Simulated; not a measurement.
# ZrO2: energy landscapes, part 3 of 3

This session takes ZrO2 and sets out to disturb the structure and relax it again and break the symmetry and see whether a relaxation comes back.

DFT r2SCAN, scalar-relativistic, plane waves, PAW. The steps go on from the part before.

## 6. Breaking the symmetry

All atoms moved at random, sigma 0.05 Å a component. Displacements in the unstrained cell, with the mean shift removed:

```tsv
atom	ux (Å)	uy (Å)	uz (Å)
Zr1	-0.005	0.053	0.026
Zr2	0.042	-0.018	-0.047
O3	0.001	0.010	0.038
O4	0.025	0.031	0.004
O5	0.023	-0.103	-0.033
O6	-0.087	0.027	0.013
```

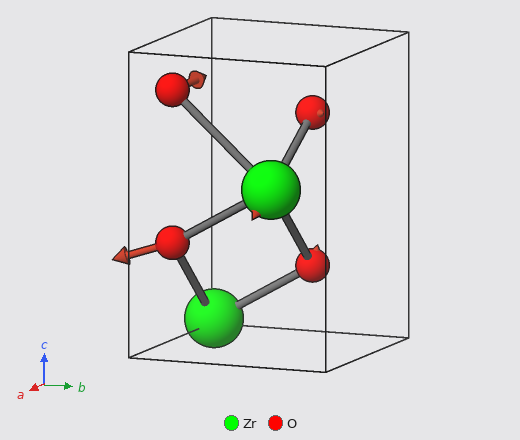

The displacements as arrows, enlarged. Each atom of the cell is drawn once.

## 7. Single point of the disturbed structure

input.yaml reads:

```yaml
crystal:
  lattice:
    - [3.6014526765, 0.0, 0.0]
    - [0.0, 3.6014526765, 0.0]
    - [0.0, 0.0, 5.2281148495]
  atoms:
    - { symbol: Zr, position: [-0.0012571868, 0.0146589843, 0.004893161] }
    - { symbol: Zr, position: [0.511775727, 0.4950275036, 0.490923369] }
    - { symbol: O, position: [0.0003421925, 0.5028661191, 0.204045814] }
    - { symbol: O, position: [0.0068340352, 0.5085040001, 0.6975246722] }
    - { symbol: O, position: [0.506331637, -0.0285279141, 0.2969223776] }
    - { symbol: O, position: [0.475973595, 0.007471307, 0.8056906062] }
basis:
  ecutwfc: 500
kpoints:
  mp_grid: { grid: [6, 6, 4] }
hamiltonian:
  xc: r2scan
scf:
  occupations: { method: gaussian, width: 0.05 }
output:
  forces: true
  stress: true
  eigenvalues: true
```

Launch:

```bash
dft run input.yaml --threads 1 --pin off --max-ram 2560MiB --backend cpu --events-out ev --progress --plain --runs-dir out
```

What it wrote, shortened:

```text
Warning: RAYON_NUM_THREADS=1 ignored (pool sized by the plan → 1); use --threads N
[...]
Pseudopotentials: kind: paw
Pseudopotential: Zr, paw, valence charge 12, recommended cutoff 500 eV (meta_gga), Zr.paw
Pseudopotential: O, paw, valence charge 6, recommended cutoff 500 eV (meta_gga), O.paw
Functional definition: r2SCAN
[...]
Crystal: 6 atoms, lattice volume = 67.811 Å³
[...]
  atom   3  O      0.05204429    -0.48224863    -0.19991727
  atom   4  O     -0.72651976    -0.20340142    -0.13112212
  atom   5  O     -0.15410808     1.82290705     0.07350060
  atom   6  O      1.59826810     0.07809594    -0.20089812
[...]
--- Stress (GPa, compression-positive) ---
       -0.943485      -0.363627      -1.123212
       -0.363626       2.926421      -0.261323
       -1.123210      -0.261323       0.068340
  P = ⅓ Tr σ = 0.6838 GPa (6.838 kbar)
--- Band table (eV; the first three rows and the last of 76) ---
[... band rows left out ...]
[...]
```

Wall time 95 s (1 thread of AMD EPYC (Zen 3), shared host); peak memory 0.52 GiB.

## 8. Relaxation of the disturbed structure

input.yaml: that of step 7 with these lines changed.

```diff
@@ -24 +24,5 @@
   eigenvalues: true
+relax:
+  adjacent_minimum: "off"
+  f_tol: 0.01
+  max_steps: 80
```

Launch:

```bash
dft run input.yaml --threads 1 --pin off --max-ram 2560MiB --backend cpu --events-out ev --progress --plain --runs-dir out
```

What it wrote, shortened:

```text
Warning: output.stress: scf.convergence.dr2_threshold = 1e-7 eV (the SCF's general default) is looser than the 6e-10 eV advised for a printed stress (1e-10 eV for each atom of the cell: 6). What an SCF threshold leaves in a stress goes as its square root, and in the free energy as the [...]
Warning: RAYON_NUM_THREADS=1 ignored (pool sized by the plan → 1); use --threads N
[...]
Pseudopotentials: kind: paw
Pseudopotential: Zr, paw, valence charge 12, recommended cutoff 500 eV (meta_gga), Zr.paw
Pseudopotential: O, paw, valence charge 6, recommended cutoff 500 eV (meta_gga), O.paw
[...]
  F+E_penalty+E_count = -10676.29583226 eV   max|allowed force component| = 1.047e-3 eV/Å
  atoms:
    - { symbol: Zr, position: [0.0001793555255403095, 8.817474969735258e-5, -1.3329750714001706e-6] }
    - { symbol: Zr, position: [0.5001767137828111, 0.500093487048438, 0.4999989538081334] }
    - { symbol: O, position: [-0.0003110126304236326, 0.500066632096519, 0.1967561401696736] }
    - { symbol: O, position: [0.00013355273192371171, 0.4998428153215361, 0.6967566120375058] }
    - { symbol: O, position: [0.4996869069493976, 6.863024083437729e-5, 0.3032450241955493] }
    - { symbol: O, position: [0.5001344835407509, -0.00015973945702494718, 0.8032446027642091] }
```

Run time: 8.9 min. Hardware: 1 thread of AMD EPYC (Zen 3), shared host; peak memory 0.54 GiB.

Step by step:

```csv
step,E - E(step 1) (eV/cell),largest force component (eV/Å)
1,0.0000,1.8229
2,-0.0866,1.2380
3,-0.2390,0.0163
4,-0.2390,0.0163
5,-0.2392,0.0010
```

Step 1 is the start.

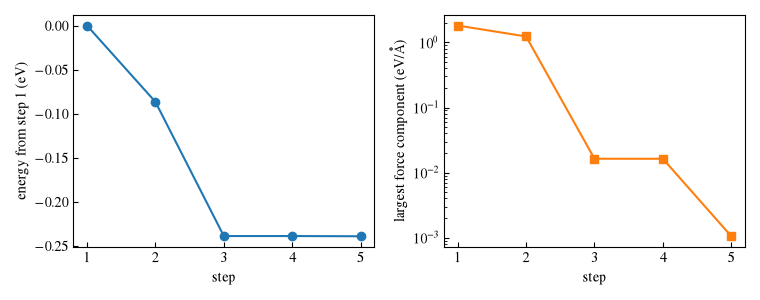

Energy and largest force along the relaxation.

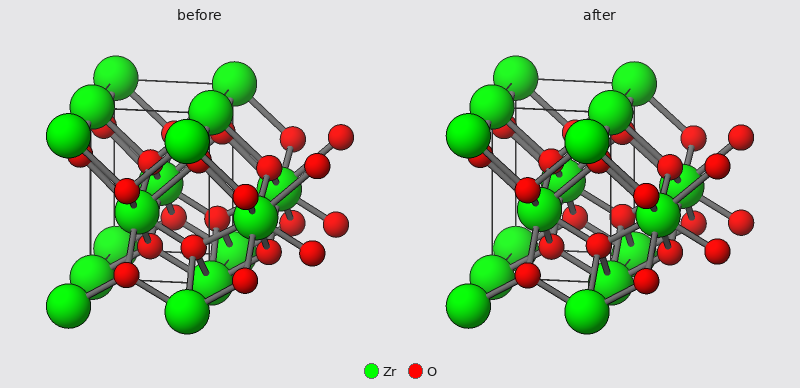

The structure before (left) and after (right) the relaxation, drawn at the same scale.

## 9. The disturbance

All atoms moved at random, sigma 0.05 Å a component, cell strained at random, sigma 0.03. Displacements in the unstrained cell, with the mean shift removed:

```tsv
atom	ux (Å)	uy (Å)	uz (Å)
Zr1	-0.079	-0.098	-0.005
Zr2	0.004	-0.037	-0.073
O3	0.038	0.033	0.013
O4	0.053	0.022	0.033
O5	0.048	0.037	0.061
O6	-0.064	0.043	-0.029
```

Strain (xx, yy, zz, yz, xz, xy; engineering shear): (0.0324, 0.0451, -0.0436, -0.0260, -0.0420, 0.0253).

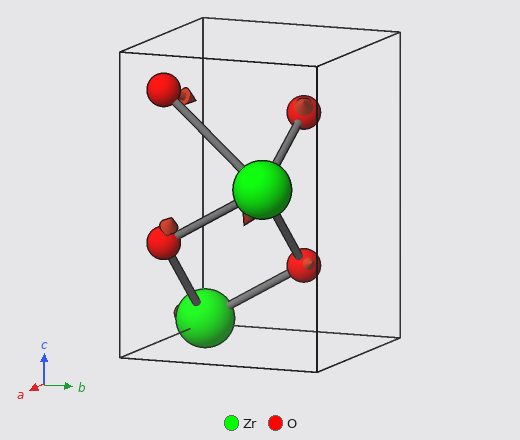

The displacements as arrows, enlarged. Each atom of the cell is drawn once.

## 10. The disturbed cell, one point

input.yaml reads:

```yaml
crystal:
  lattice:
    - [3.7180796695, 0.0456352128, -0.0756334472]
    - [0.0456352128, 3.7639121799, -0.0467527763]
    - [-0.1097946812, -0.0678695255, 5.0001860797]
  atoms:
    - { symbol: Zr, position: [-0.0219132435, -0.0271885429, -0.0009601884] }
    - { symbol: Zr, position: [0.5012262043, 0.4896479312, 0.4859404416] }
    - { symbol: O, position: [0.0104566895, 0.5091647254, 0.1993419214] }
    - { symbol: O, position: [0.014760082, 0.5062479142, 0.7031084673] }
    - { symbol: O, position: [0.5132637732, 0.010292157, 0.3149293831] }
    - { symbol: O, position: [0.4822064945, 0.0118358151, 0.797639975] }
basis:
  ecutwfc: 500
kpoints:
  mp_grid: { grid: [6, 6, 4] }
hamiltonian:
  xc: r2scan
scf:
  occupations: { method: gaussian, width: 0.05 }
output:
  forces: true
  stress: true
  eigenvalues: true
  write_density: true
  write_potential: true
  elf: true
  volumetric_format: npy
```

Launch:

```bash
dft run input.yaml --threads 1 --pin off --max-ram 2560MiB --backend cpu --events-out ev --progress --plain --runs-dir out
```

What it wrote:

```text
Warning: RAYON_NUM_THREADS=1 ignored (pool sized by the plan → 1); use --threads N
Engine: dft, x86_64-unknown-linux-gnu
Pseudopotentials: kind: paw
Pseudopotential: Zr, paw, valence charge 12, recommended cutoff 500 eV (meta_gga), Zr.paw
Pseudopotential: O, paw, valence charge 6, recommended cutoff 500 eV (meta_gga), O.paw
Functional definition: r2SCAN
  parameter k0 = 0.174
  parameter k1 = 0.065
  parameter a1 = 4.9479
  exchange = r2scan_x(k0 = k0, k1 = k1, a1 = a1)
  correlation = r2scan_c
Crystal: 6 atoms, lattice volume = 69.922 Å³
Basis set: ecut = 500 eV, 1767 PW (Γ), exchange–correlation on 120×120×160 points (64 copies of the dense FFT grid, shifted against one another)
Bands: 30, of which v1, the nominal top of the filled ones, is band 24 counted from 1 (23 counted from 0)
Symmetry: 1 space group operations
Space group: P1 (ITA 1), of the structure as read, at distance tolerance 4.1e-5 Å
k-points: 76 of 144 (time reversal used)
Non-local potential: Zr, projectors of the file, l = 0: 3, l = 1: 2, l = 2: 2, l = 3: 2
Non-local potential: O, projectors of the file, l = 0: 2, l = 1: 2, l = 2: 1
PAW form: soft (Blöchl's): semilocal exchange-correlation on the pseudo side does not see the compensation charge
PAW frozen core: Zr, regenerated for the run's functional (the file was generated under x = pbe(κ = 0.804, μ = 0.2195149727645171), c = pbe(β = 0.06672455060314922))
PAW frozen core: O, regenerated for the run's functional (the file was generated under x = pbe(κ = 0.804, μ = 0.2195149727645171), c = pbe(β = 0.06672455060314922))
PAW one-centre angular grid: Zr, 590 points (default); XC on 160 Gauss nodes
PAW one-centre angular grid: O, 302 points (default); XC on 160 Gauss nodes
Initial density: superposition of atomic densities (neutral atoms: chi_scale 0, normalization atom), corrected by the library's trained network
Initial wavefunctions: pseudopotential atomic-orbital guess
Functional: x = r2scan, c = r2scan; τ floored in thin density (d = 2e-4 eV/Å³)
SCF iter   1: F=—  HF=-10675.480866 eV  |F-HF|=—  |Δ(HF+E_count)|=         —  Δρ=1.57e-2  dr2=2.14e-1  dr2_τ=3.60e-1  ethr=1.77e-3  ⟨swp⟩=5.7  Hψ=9215  notcnv=0
preconditioner: auto → Resta (q_TF=auto, 2.562 Å⁻¹)  ε∞=3.8  [insulator: Δε(μ)=4.012 eV  Ē_g=17.535 eV  σ=0.050 eV  W_gap=1.00  n_scr=20 (ndim 8)  ℏωp=29.5 eV  f_vac=0.021  D(μ)=0.00/eV (n_scr^D=0)  ε∞_Penn≈3.8]
SCF iter   2: F=—  HF=-10675.589251 eV  |F-HF|=—  |Δ(HF+E_count)|=   1.08e-1  Δρ=6.86e-3  dr2=1.31e-2  dr2_τ=8.29e-3  ethr=4.46e-4  ⟨swp⟩=2.0  Hψ=4343  notcnv=0  defer=143
SCF iter   3: F=—  HF=-10675.589067 eV  |F-HF|=—  |Δ(HF+E_count)|=   1.85e-4  Δρ=2.95e-3  dr2=3.12e-3  dr2_τ=3.93e-4  ethr=2.74e-5  ⟨swp⟩=2.9  Hψ=3968  notcnv=0  defer=143
SCF iter   4: F=—  HF=-10675.589080 eV  |F-HF|=—  |Δ(HF+E_count)|=   1.30e-5  Δρ=5.21e-4  dr2=1.08e-4  dr2_τ=2.34e-5  ethr=6.49e-6  ⟨swp⟩=2.0  Hψ=3728  notcnv=0  defer=143
SCF iter   5: F=—  HF=-10675.589102 eV  |F-HF|=—  |Δ(HF+E_count)|=   2.20e-5  Δρ=2.36e-4  dr2=3.06e-5  dr2_τ=5.72e-6  ethr=2.25e-7  ⟨swp⟩=2.0  Hψ=3321  notcnv=0  defer=143
SCF iter   6: F=—  HF=-10675.589100 eV  |F-HF|=—  |Δ(HF+E_count)|=   1.50e-6  Δρ=5.36e-5  dr2=1.69e-6  dr2_τ=1.77e-7  ethr=6.37e-8  ⟨swp⟩=2.0  Hψ=3205  notcnv=0  defer=143
SCF iter   7: F=—  HF=-10675.589101 eV  |F-HF|=—  |Δ(HF+E_count)|=   3.67e-7  Δρ=2.97e-5  dr2=6.39e-7  dr2_τ=4.13e-8  ethr=3.52e-9  ⟨swp⟩=2.4  Hψ=3984  notcnv=0  defer=143
SCF iter   8: F=-10675.589101 eV  HF=-10675.589101 eV  |F-HF|=6.12e-8  |Δ(HF+E_count)|=   1.02e-7  Δρ=1.10e-5  dr2=8.36e-8  dr2_τ=4.07e-9  ethr=2.08e-10  ⟨swp⟩=12.0  Hψ=16131  notcnv=0
SCF 1 converged in 8 iterations: F = -10675.589101 eV  dr2 = 8.36e-8
```

It took 1.9 min on 1 thread of AMD EPYC (Zen 3), shared host.

It was stopped at the time limit.

## 11. What came out

This closing draws on all 3 parts. Changes of volume or cell count from the first structure of part 1.

```
                                                                           quantity                                            value
                  cost of the disturbance (test of stability by relaxation, step 3)                                   211.3 meV/atom
end of the relaxation, from the reference (test of stability by relaxation, step 3)                                    +0.0 meV/atom
                        final space group (test of stability by relaxation, step 3)  P4_2/nmc (tolerance 0.05 Å; reference P4_2/nmc)
                            volume change (test of stability by relaxation, step 3)                                          +0.03 %
                    cost of the disturbance (symmetry broken, then relaxed, step 6)                                    39.9 meV/atom
  end of the relaxation, from the reference (symmetry broken, then relaxed, step 6)                                    +0.0 meV/atom
                          final space group (symmetry broken, then relaxed, step 6)  P4_2/nmc (tolerance 0.05 Å; reference P4_2/nmc)
```

Test of stability by relaxation, step 3: the relaxation returns to the undisturbed structure, within 1.5 meV/atom: a sign of a true local minimum against this disturbance. Symmetry broken, then relaxed, step 6: the relaxation returns to the undisturbed structure, within 1.5 meV/atom: a sign of a true local minimum against this disturbance. Symmetry broken, then relaxed, step 9: this part did not finish, so it gives no result.
